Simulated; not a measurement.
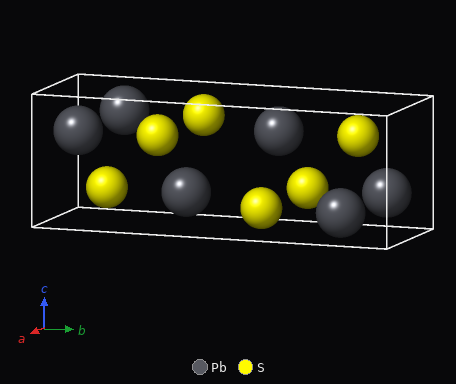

Drawn in the spheres-only manner and seen slightly off an axis. Atoms at the boundary of the conventional unit cell (the box) are drawn once for each face, edge or corner they touch. Cell: a = 4.16 Å, b = 12.01 Å, c = 4.27 Å, α = 90.00°, β = 90.00°, γ = 90.00°.

Its origin is a structure listed in the Materials Project. Earlier steps of the study may have refined or changed the cell and positions. The program was used for an electronic-structure calculation on it.

Question: Describe the crystal.

Answer: The solid is PbS. It is base-centred orthorhombic, space group Cmcm (No. 63). Cell content: 4 Pb, 4 S, that is 4 formula units. About every Pb there are five S in a distorted square pyramidal arrangement at about 2.7 to 3.0 Å. The S atoms are each bonded to five Pb in a distorted square pyramidal arrangement at about 2.7 to 3.0 Å.

The numbers come from DFT r2SCAN, scalar-relativistic, plane waves, PAW, using plane waves to 500 eV, k-points about 0.25 Å⁻¹ apart, Gaussian smearing of 0.02 eV, no spin polarisation.

Question: Predict the gap.

Answer: A semiconductor at this level, with a gap of 1.39 eV, indirect.

Question: List the Bader charges.

Answer: Pb +1.03 e; S -1.03 e.

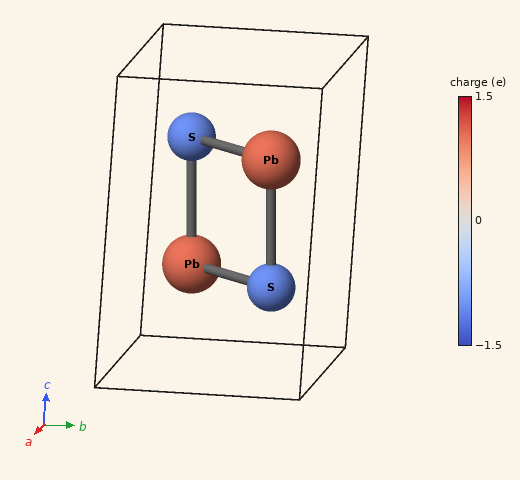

The atoms coloured by those charges. The run's cell of 4 atoms is drawn in a reduced setting, so axes and origin can differ from the first picture.

Question: Does the calculation find this structure at rest?

Answer: Yes. All forces vanish to within 0.01 eV/Å. The pressure is 0.0 GPa, close to zero.

Cost: the r2SCAN single point behind this (4 atoms in its input) took 1.8 min (wall time) on one thread of Arm Neoverse V2, with a peak memory of 0.93 GiB. Launch command: `dft run input.yaml --threads 1 --pin off --max-ram 2560MiB --backend cpu --events-out ev --progress --plain --runs-dir out`. The host was shared with other jobs. The program was a development build.
